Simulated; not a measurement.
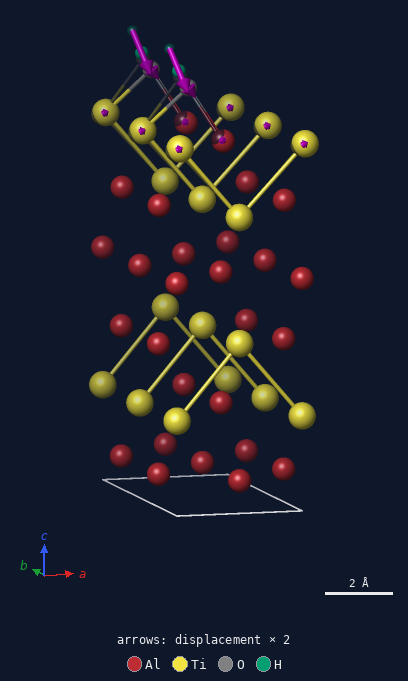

A constrained relaxation of a slab of composition Ti₄Al₈HO (cut from the Cmmm phase). The starting structure is drawn faded, the final one solid; purple arrows show the displacements, 2 times their true length.

The picture is a ball-and-stick view of the 1 × 2 repeat of the cell, outlined in the plane, without the vacuum, seen slightly off an axis.

Case: OH put at a bridge Ti-Al site. The slab is the (0 1 0) face of TiAl2 with OH on it. 6 atoms are held fixed.

All numbers below come from DFT PBE, scalar-relativistic, plane waves, PAW. (plane-wave cutoff 420 eV; k-point mesh 7 × 7 × 1; occupations gaussian; smearing width 0.1 eV; no spin polarisation; dipole correction; atoms relaxed in a fixed cell; force threshold 0.03 eV/Å; at most 70 steps)

**What happened in the run?**

The atom that moves furthest is the H atom (0.78 Å at 39° to the normal (−c side)). By element the largest moves are H 0.78 Å, O 0.41 Å, Ti 0.10 Å, Al 0.10 Å. The cell stays as it was. Among the contacts that change: Al–O 2.282 → 1.985 Å, O–Ti 2.267 → 2.050 Å, Al–Ti 2.778 → 2.871 Å, Ti–Ti 2.901 → 2.991 Å. Among the angles between lasting bonds that change: Al–O–H 145.3° → 112.1°, Ti–O–H 127.6° → 116.4°, Al–O–Ti 76.2° → 86.4°. Over 6 accepted moves (7 points after the start) the energy falls by 0.613 eV per cell of the calculation. Largest force component left free by the constraints: 2.2 eV/Å at the start, 0.019 eV/Å at the end. 1 step only repeated the SCF at the same geometry. Cost: 120 s on 4 threads of Intel(R) Xeon(R) Platinum 8375C CPU @ 2.90GHz (Ice Lake), with other jobs on the host, peak memory 1.2 GiB.

Limits of the set-up: the cell has an odd number of electrons but was run without spin polarisation; the periodic images lie only 3.9 Å apart, so the values are limited by the cell's size.
